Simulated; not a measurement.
# Energy of Ga2O3 along a shift of atoms along one path

System: Ga2O3 (10 atoms in the cell).
Method: DFT r2SCAN, scalar-relativistic, plane waves, PAW, no spin polarisation.

The 8 runs differ only in the geometry, by a shift of atoms along one path in a fixed cell. The shift s is measured from run 5: O9 moves along the Cartesian direction (−0.21, 0.00, 0.98). The structure derives from an entry of the Crystallography Open Database.

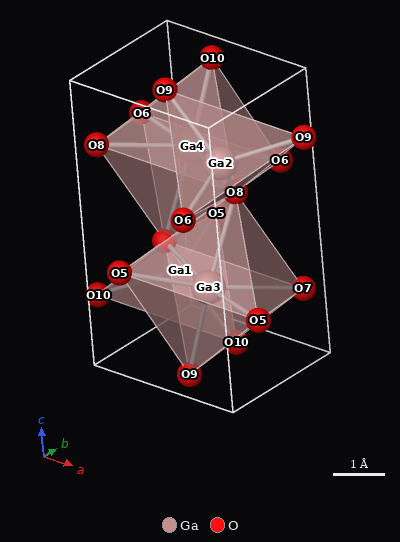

Figure 1. The structure of run 5 (polyhedral view of the reduced cell, seen slightly off an axis; polyhedra are completed across the faces of the cell; atoms are numbered from 1 in the order of the input). An atom can appear more than once, as a periodic image.

## Input of run 5
```yaml
crystal:
  lattice:
    - [6.1278415757, -1.5195305764, 0.0025325578]
    - [6.1278415757, 1.5195305764, 0.0025325578]
    - [-1.388385266, 0.0, 5.6399772456]
  atoms:
    - { symbol: Ga, position: [0.0905209738, 0.0905209738, 0.7947888382] }
    - { symbol: Ga, position: [0.9094790262, 0.9094790262, 0.2052111618] }
    - { symbol: Ga, position: [0.6587278752, 0.6587278752, 0.3144766576] }
    - { symbol: Ga, position: [0.3412721248, 0.3412721248, 0.6855233424] }
    - { symbol: O, position: [0.164214331, 0.164214331, 0.1091577328] }
    - { symbol: O, position: [0.835785669, 0.835785669, 0.8908422672] }
    - { symbol: O, position: [0.1733419983, 0.1733419983, 0.5635248269] }
    - { symbol: O, position: [0.8266580017, 0.8266580017, 0.4364751731] }
    - { symbol: O, position: [0.4964965611, 0.4964965611, 0.2701102678] }
    - { symbol: O, position: [0.5037148571, 0.5037148571, 0.743762639] }
basis:
  ecutwfc: 500
kpoints:
  mp_grid: { grid: [8, 8, 4] }
hamiltonian:
  xc: r2scan
scf:
  occupations: { method: gaussian, width: 0.05 }
output:
  forces: true
  stress: true
  eigenvalues: true
```

Command:
```bash
dft run input.yaml --threads 2 --pin off --max-ram 5120MiB --backend cpu --events-out ev --progress --plain --runs-dir out
```

Lattice vectors (Å) and fractional positions of run 5:
```
   6.127842   -1.519531    0.002533
   6.127842    1.519531    0.002533
  -1.388385    0.000000    5.639977
Ga  0.090521  0.090521  0.794789
Ga  0.909479  0.909479  0.205211
Ga  0.658728  0.658728  0.314477
Ga  0.341272  0.341272  0.685523
O   0.164214  0.164214  0.109158
O   0.835786  0.835786  0.890842
O   0.173342  0.173342  0.563525
O   0.826658  0.826658  0.436475
O   0.496497  0.496497  0.270110
O   0.503715  0.503715  0.743763
```

Run 6 differs from it as follows:
```diff
-    - { symbol: O, position: [0.4964965611, 0.4964965611, 0.2701102678] }
+    - { symbol: O, position: [0.4966022702, 0.4966022702, 0.2770467212] }
```

## Results, with one run withheld

```tsv
run	shift s of O9 (Å)	free energy per atom, from the lowest run given (meV)	pressure (GPa)	gap on the mesh (eV)	force along the path (eV/Å)
1	−0.2800	8.91	0.09	3.00	1.067
2	−0.2400	5.08	0.10	3.01	0.848
3	−0.2000	2.12	0.09	3.02	0.635
4	−0.1600	0.00	0.08	3.03	0.425
5	0.0000	0.07	−0.13	3.00	−0.449
6	0.0400	?	?	?	?
7	0.0800	5.61	−0.31	2.96	−0.945
8	0.1200	9.92	−0.40	2.93	−1.217
```

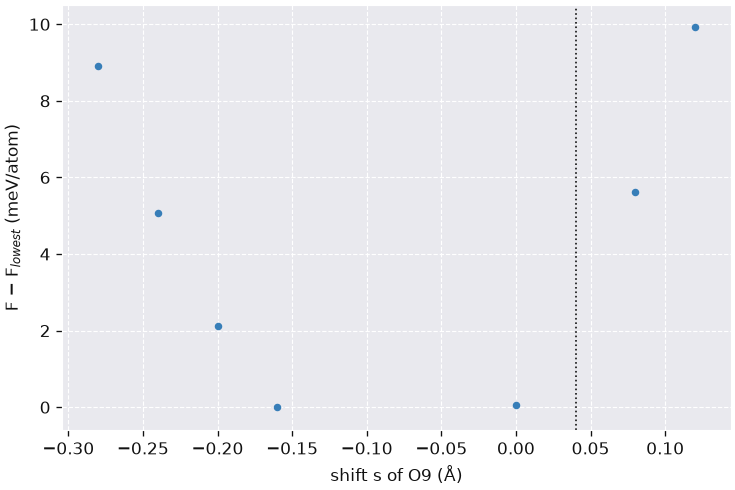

Figure 2. Free energy per atom of the runs given; the dotted line marks run 6.

Estimate the energy of run 6 from the others.

A cubic polynomial in the coordinate, fitted to the 7 runs given, misses them by at most 0.03 meV per atom. With x = s + 0.0971, it reads F = −1.69 − 9.3686 x + 276.04 x² + 60.054 x³ (meV per atom). At run 6 it gives 2.37 meV per atom, and the run itself gives 2.34. The slope of the fit gives a force −dF/ds of −0.697 eV/Å along the path (summed over the atoms that move), and the printed forces give −0.690 eV/Å. The fit has its minimum at s = −0.0802 Å. The gap on the mesh lies between 2.93 eV (run 8) and 3.03 eV (run 4); run 6 has 2.98 eV. These are gaps of this functional on this mesh, which can miss the band edges; they aren't the measured gap.

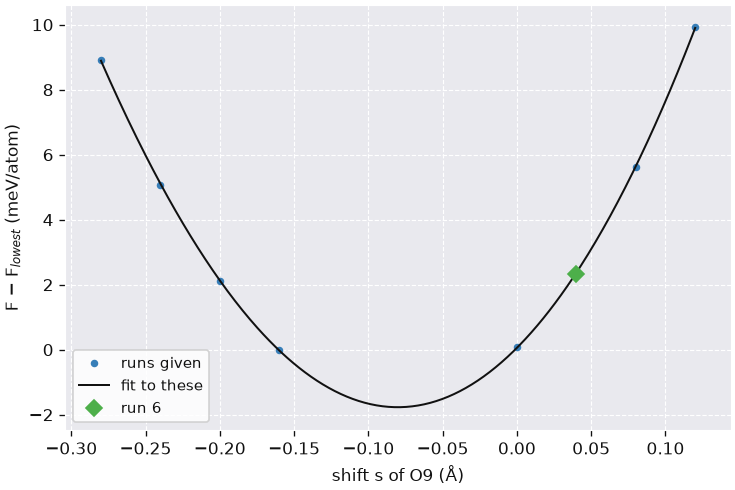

Figure 3. The fit and the withheld run.

## Output, shortened to warnings, some set-up lines, iterations and results (run 6)
```
Basis set: ecut = 500 eV, 2667 PW (Γ), FFT grids on a1−a2, a2, a3, exchange–correlation on 96×192×180 points (64 copies of the dense FFT grid, shifted against one another)
Symmetry: 2 space group operations
k-points: 78 of 256 (time reversal used)
Initial density: superposition of atomic densities (neutral atoms: chi_scale 0, normalization atom), corrected by the library's trained network
[...]
SCF iter   1: F=—  HF=-18577.636355 eV  |F-HF|=—  |Δ(HF+E_count)|=         —  Δρ=1.36e-2  dr2=8.57e-2  dr2_τ=3.95e-1  ethr=1.77e-3  ⟨swp⟩=6.2  Hψ=15643  notcnv=0  defer=38
SCF iter   2: F=—  HF=-18577.802488 eV  |F-HF|=—  |Δ(HF+E_count)|=   1.66e-1  Δρ=6.70e-3  dr2=2.58e-2  dr2_τ=9.93e-4  ethr=9.74e-5  ⟨swp⟩=2.3  Hψ=8865  notcnv=0  defer=294
SCF iter   3: F=—  HF=-18577.802123 eV  |F-HF|=—  |Δ(HF+E_count)|=   3.65e-4  Δρ=3.47e-3  dr2=4.28e-3  dr2_τ=5.01e-4  ethr=2.94e-5  ⟨swp⟩=3.0  Hψ=7606  notcnv=0  defer=138
SCF iter   4: F=—  HF=-18577.801692 eV  |F-HF|=—  |Δ(HF+E_count)|=   4.31e-4  Δρ=5.05e-4  dr2=1.82e-4  dr2_τ=5.67e-5  ethr=4.87e-6  ⟨swp⟩=2.0  Hψ=5478  notcnv=0  defer=138
SCF iter   5: F=—  HF=-18577.801756 eV  |F-HF|=—  |Δ(HF+E_count)|=   6.46e-5  Δρ=1.51e-4  dr2=1.28e-5  dr2_τ=1.70e-6  ethr=2.06e-7  ⟨swp⟩=2.0  Hψ=5395  notcnv=0  defer=138
SCF iter   6: F=—  HF=-18577.801772 eV  |F-HF|=—  |Δ(HF+E_count)|=   1.58e-5  Δρ=4.29e-5  dr2=1.43e-6  dr2_τ=1.84e-7  ethr=1.46e-8  ⟨swp⟩=2.0  Hψ=7350  notcnv=0  defer=138
SCF iter   7: F=—  HF=-18577.801772 eV  |F-HF|=—  |Δ(HF+E_count)|=   5.33e-7  Δρ=1.21e-5  dr2=1.36e-7  dr2_τ=8.90e-9  ethr=1.63e-9  ⟨swp⟩=2.0  Hψ=7299  notcnv=0  defer=138
SCF iter   8: F=-18577.801772 eV  HF=-18577.801772 eV  |F-HF|=1.76e-9  |Δ(HF+E_count)|=   1.03e-7  Δρ=3.94e-6  dr2=1.54e-8  dr2_τ=1.16e-9  ethr=1.14e-10  ⟨swp⟩=7.6  Hψ=15823  …
SCF 1 converged in 8 iterations: F = -18577.801772 eV  dr2 = 1.54e-8
SCF converged after 8 iterations
Free energy (F): -18577.801772 eV
Harris-Foulkes:  -18577.801772 eV  (|F-HF|=1.76e-9)
Internal energy: -18577.801772 eV  (E = F + TS)
E sigma→0 (E₀):  -18577.801772 eV
Fermi energy:    9.221190 eV
--- Per-component energies (eV) ---
  E_band       = -157.934816
  E_kinetic    = 1524.319580
  E_local      = -9124.590928  (includes V_loc(G=0)·N_el)
  E_nonlocal   = 2029.482132
  E_hartree    = 4108.181796
  E_xc         = -683.852424
  E_vxc        = -863.068084  (∫ρ·V_xc dr)
  E_paw        = -9017.048810  (= ΣΔE_a)
  E_vpaw       = -1992.163731  (= ΣTr[D̂ρ^β])
  E_aug_tail   = 0.006005  (compensation charges beyond the density's cutoff)
  E_vtau       = 51.713247  (kinetic-family band-sum trace: ∫τ·v_τ [+ j·A + Jᵃ·Aᵃ] dr)
  E_ewald      = -7411.495198
  E_core_change = -2.803925  (= ΣΔE_core)
  E_smearing   = -0.000000  (= −TS)
  E_closure    = -0.000000  (closes the sum)
  Σ components = -18577.801772   (vs F -18577.801772, Δ=0.00e0)
--- Forces (eV/Å), atoms counted from 1 ---
  atom   1  Ga     0.00124819     0.00000000    -0.15863545
  atom   2  Ga     0.10628962    -0.00000000     0.21254285
  atom   3  Ga    -0.05724734    -0.00000000     0.15184060
  atom   4  Ga     0.01951780     0.00000000    -0.18743134
  atom   5  O     -0.11538326    -0.00000000     0.00610009
  atom   6  O      0.08989316    -0.00000000     0.19163423
  atom   7  O      0.10561174    -0.00000000     0.11082172
  atom   8  O     -0.16530498    -0.00000000     0.03472209
  atom   9  O      0.09768687     0.00000000    -0.68479481
  atom  10  O     -0.08232118    -0.00000000     0.32321461
  max |Σ_I F_I| component: 1.46e-5 eV/Å
--- Stress (GPa, compression-positive) ---
       -0.456716       0.000000      -0.357568
        0.000000      -0.345581      -0.000000
       -0.357568      -0.000000       0.157667
  P = ⅓ Tr σ = -0.2149 GPa (-2.149 kbar)
```

Cost: 8 timed runs behind this (r2SCAN single point; inputs of 10 atoms) needed 20 to 21 s of wall time each (median 21 s), on 2 threads of Intel Xeon 6975P-C (Granite Rapids). The hosts were shared with other jobs. The program was a development build.
